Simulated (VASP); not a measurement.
**What a change does: single-point calculation on Sr6Ti5NiO18**

System: Sr6Ti5NiO18 (defect cell, 30 atoms in the cell).
Method of run 1: Kohn-Sham DFT of a periodic cell, PBEsol, DFT+U, VASP PAW PBE potentials, recommended, spin-polarised (VASP 6.6.1).

The structure derives from an entry of the Crystallography Open Database. 

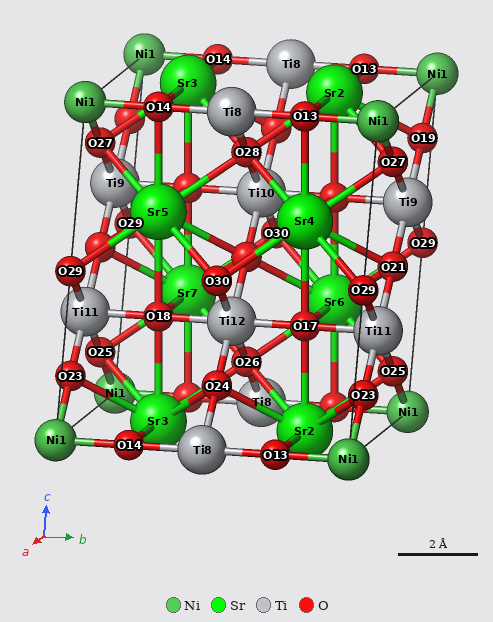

**Figure 1.** The structure (ball-and-stick view of the reduced cell, seen slightly off an axis; atoms are numbered from 1 in the order of the input).

## INCAR, run 1
```
SYSTEM = Sr6Ti5NiO18
PREC = Accurate
ENCUT = 450
EDIFF = 1E-5
ISMEAR = 0
SIGMA = 0.03
LREAL = Auto
LASPH = .True.
NELM = 120
ALGO = Normal
ISIF = 2
LWAVE = .False.
LCHARG = .False.
ISPIN = 2
MAGMOM = 4 0 0 0 0 0 0 0 0 0 0 0 0 0 0 0 0 0 0 0 0 0 0 0 0 0 0 0 0 0
LORBIT = 11
LMAXMIX = 4
LDAU = .True.
LDAUTYPE = 2
LDAUL = 2 -1 -1 -1
LDAUU = 5 0 0 0
LDAUJ = 0 0 0 0
LDAUPRINT = 1
GGA = PS
NBANDS = 144
```

## KPOINTS, run 1
```
regular mesh
0
Gamma
  2 4 2
  0 0 0
```

## POSCAR, run 1
```
Sr6Ti5NiO18
1.0
   11.7100917069      0.0000000000      0.0000000000
    3.9033639023      3.9033639023      0.0000000000
    0.0000000000      0.0000000000      7.8067278046
Ni Sr Ti O
1 6 5 18
Direct
    0.0000000000      0.0000000000      0.0000000000
    0.0000000000      0.5000000000      0.2500000000
    0.0000000000      0.5000000000      0.7500000000
    0.3333330000      0.5000000000      0.2500000000
    0.3333330000      0.5000000000      0.7500000000
    0.6666670000      0.5000000000      0.2500000000
    0.6666670000      0.5000000000      0.7500000000
    0.0000000000      0.0000000000      0.5000000000
    0.3333330000      0.0000000000      0.0000000000
    0.3333330000      0.0000000000      0.5000000000
    0.6666670000      0.0000000000      0.0000000000
    0.6666670000      0.0000000000      0.5000000000
    0.0000000000      0.0000000000      0.2500000000
    0.0000000000      0.0000000000      0.7500000000
    0.3333330000      0.0000000000      0.2500000000
    0.3333330000      0.0000000000      0.7500000000
    0.6666670000      0.0000000000      0.2500000000
    0.6666670000      0.0000000000      0.7500000000
    0.1666666667      0.0000000000      0.0000000000
    0.1666666667      0.0000000000      0.5000000000
    0.4999996667      0.0000000000      0.0000000000
    0.4999996667      0.0000000000      0.5000000000
    0.8333336667      0.0000000000      0.0000000000
    0.8333336667      0.0000000000      0.5000000000
    0.8333333333      0.5000000000      0.0000000000
    0.8333333333      0.5000000000      0.5000000000
    0.1666663333      0.5000000000      0.0000000000
    0.1666663333      0.5000000000      0.5000000000
    0.5000003333      0.5000000000      0.0000000000
    0.5000003333      0.5000000000      0.5000000000
```

Launched with:
```bash
cat potpaw_PBE.64/Ni/POTCAR potpaw_PBE.64/Sr_sv/POTCAR potpaw_PBE.64/Ti_sv/POTCAR potpaw_PBE.64/O/POTCAR > POTCAR
mpirun -np 1 vasp_std > vasp.out
```

Hardware: 1 thread of Intel Xeon (Sapphire Rapids), 192 GiB of memory available, shared host.

## OSZICAR and lines of OUTCAR (run 1)
```
N       E                     dE             d eps       ncg     rms          rms(c)
DAV:   1     0.301652430646E+04    0.30165E+04   -0.10714E+05  5792   0.165E+03
DAV:   2     0.281674029051E+03   -0.27349E+04   -0.25598E+04  5960   0.510E+02
DAV:   3    -0.255309718426E+03   -0.53698E+03   -0.52322E+03  7072   0.214E+02
DAV:   4    -0.297024647260E+03   -0.41715E+02   -0.41525E+02  7984   0.629E+01
DAV:   5    -0.299743152143E+03   -0.27185E+01   -0.27156E+01  9936   0.130E+01    0.733E+01
DAV:   6    -0.256259465747E+03    0.43484E+02   -0.54417E+02  8568   0.112E+02    0.963E+01
DAV:   7    -0.240788717234E+03    0.15471E+02   -0.10697E+02  7512   0.390E+01    0.417E+01
[...]
DAV:  17    -0.238878469928E+03   -0.59005E-02   -0.72358E-03  7736   0.426E-01    0.795E-01
DAV:  18    -0.238880993894E+03   -0.25240E-02   -0.25186E-03  7944   0.188E-01    0.691E-01
DAV:  19    -0.238886656910E+03   -0.56630E-02   -0.42062E-03  8096   0.429E-01    0.455E-01
DAV:  20    -0.238889687684E+03   -0.30308E-02   -0.47322E-03  7728   0.456E-01    0.215E-01
DAV:  21    -0.238890534672E+03   -0.84699E-03   -0.23666E-03  8040   0.215E-01    0.999E-02
DAV:  22    -0.238890685604E+03   -0.15093E-03   -0.56986E-04  7216   0.871E-02    0.691E-02
DAV:  23    -0.238890749352E+03   -0.63748E-04   -0.12867E-04  6736   0.698E-02    0.313E-02
DAV:  24    -0.238890760592E+03   -0.11240E-04   -0.66378E-05  5528   0.281E-02    0.162E-02
DAV:  25    -0.238890761911E+03   -0.13192E-05   -0.99940E-06  3840   0.163E-02
   1 F= -.23889076E+03 E0= -.23888891E+03  d E =-.370197E-02  mag=     0.1136
[... from OUTCAR:]
  free energy    TOTEN  =      -238.89076191 eV
  energy without entropy =     -238.88705994  energy(sigma->0) =     -238.88891093
 E-fermi :   3.8386     XC(G=0): -11.5253     alpha+bet :-13.8890
  free  energy   TOTEN  =      -238.8907619111 eV
  energy  without entropy=     -238.8870599399  energy(sigma->0) =     -238.88891093
```

For run 2 the input was changed thus:
```diff
-MAGMOM = 4 0 0 0 0 0 0 0 0 0 0 0 0 0 0 0 0 0 0 0 0 0 0 0 0 0 0 0 0 0
+MAGMOM = 0.4 0 0 0 0 0 0 0 0 0 0 0 0 0 0 0 0 0 0 0 0 0 0 0 0 0 0 0 0 0
```

What does this change do to the results?

With the same functional and potentials, run 2 lies 4.3 meV per atom higher. A gap of 0.20 eV opens on the mesh, where run 1 has none. The net moment of the cell goes from 0.11 to 0.00 μB. The largest force goes from 0.731 to 1.096 eV/Å. The SCF takes 19 iterations against 25. On the same kind of shared host run 2 took about 0.66 times as long.

## OSZICAR and lines of OUTCAR (run 2)
```
N       E                     dE             d eps       ncg     rms          rms(c)
DAV:   1     0.301169749236E+04    0.30117E+04   -0.10680E+05  5800   0.164E+03
DAV:   2     0.288694751722E+03   -0.27230E+04   -0.25551E+04  5952   0.510E+02
DAV:   3    -0.250058319903E+03   -0.53875E+03   -0.52110E+03  7112   0.215E+02
DAV:   4    -0.292844851759E+03   -0.42787E+02   -0.42598E+02  7976   0.632E+01
DAV:   5    -0.295623079327E+03   -0.27782E+01   -0.27760E+01  9792   0.128E+01    0.694E+01
DAV:   6    -0.256327444322E+03    0.39296E+02   -0.51642E+02  8584   0.939E+01    0.742E+01
DAV:   7    -0.239409235563E+03    0.16918E+02   -0.97003E+01  7760   0.477E+01    0.338E+01
DAV:   8    -0.239129762442E+03    0.27947E+00   -0.15994E+01  8168   0.238E+01    0.190E+01
DAV:   9    -0.243781877502E+03   -0.46521E+01   -0.22398E+01  7480   0.383E+01    0.207E+01
DAV:  10    -0.238922416374E+03    0.48595E+01   -0.58520E+00  7968   0.178E+01    0.770E+00
DAV:  11    -0.238756488602E+03    0.16593E+00   -0.16946E+00  8088   0.645E+00    0.484E+00
DAV:  12    -0.238777770656E+03   -0.21282E-01   -0.26547E-01  7328   0.187E+00    0.369E+00
DAV:  13    -0.238760688191E+03    0.17082E-01   -0.47662E-02  7952   0.232E+00    0.202E+00
DAV:  14    -0.238761101229E+03   -0.41304E-03   -0.21911E-02  8264   0.830E-01    0.947E-01
DAV:  15    -0.238760843952E+03    0.25728E-03   -0.91976E-03  7464   0.382E-01    0.555E-01
DAV:  16    -0.238760519900E+03    0.32405E-03   -0.17149E-03  8560   0.271E-01    0.369E-01
DAV:  17    -0.238760538479E+03   -0.18579E-04   -0.40442E-04  8168   0.104E-01    0.218E-01
DAV:  18    -0.238760534132E+03    0.43469E-05   -0.23608E-04  7768   0.770E-02    0.663E-02
DAV:  19    -0.238760531073E+03    0.30593E-05   -0.63584E-05  6824   0.446E-02
   1 F= -.23876053E+03 E0= -.23876053E+03  d E =-.464523E-07  mag=     0.0000
[... from OUTCAR:]
  free energy    TOTEN  =      -238.76053107 eV
  energy without entropy =     -238.76053103  energy(sigma->0) =     -238.76053105
 E-fermi :   3.9741     XC(G=0): -11.5255     alpha+bet :-13.8890
  free  energy   TOTEN  =      -238.7605310730 eV
  energy  without entropy=     -238.7605310265  energy(sigma->0) =     -238.76053105
```

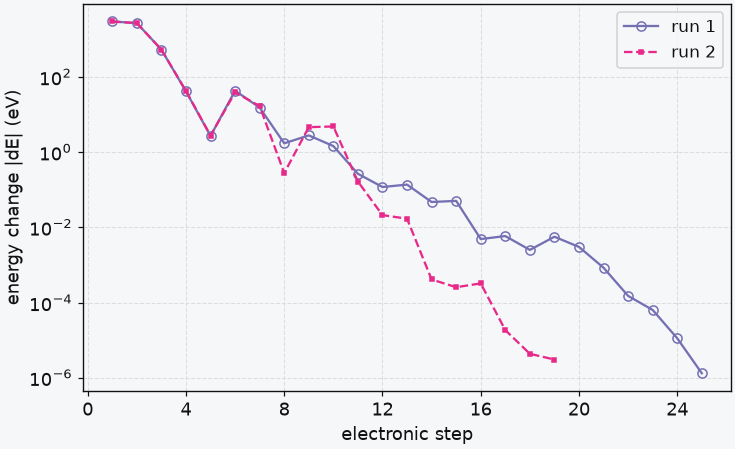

**Figure 2.** Convergence of the two runs: energy change |dE| against the electronic step. Run 1 takes 25 steps in all, and run 2 takes 19.

## The two runs side by side

```tsv
quantity	run 1	run 2
outcome	converged	converged
free energy per atom (eV)	−7.9630	−7.9587
gap on the mesh (eV)	0.00	0.20
net moment of the cell (μB)	0.11	0.00
largest force (eV/Å)	0.731	1.096
SCF iterations	25	19
irreducible k-points	10	10
plane waves at Γ	7786	7786
```

Run times: of two timed runs behind this (PBEsol+U single point; inputs of 30 atoms), the shorter needed 44 min of wall time and the longer 67 min, on one MPI rank of Intel Xeon Platinum 8488C (Sapphire Rapids). The machines were shared with other jobs, which can slow a run.
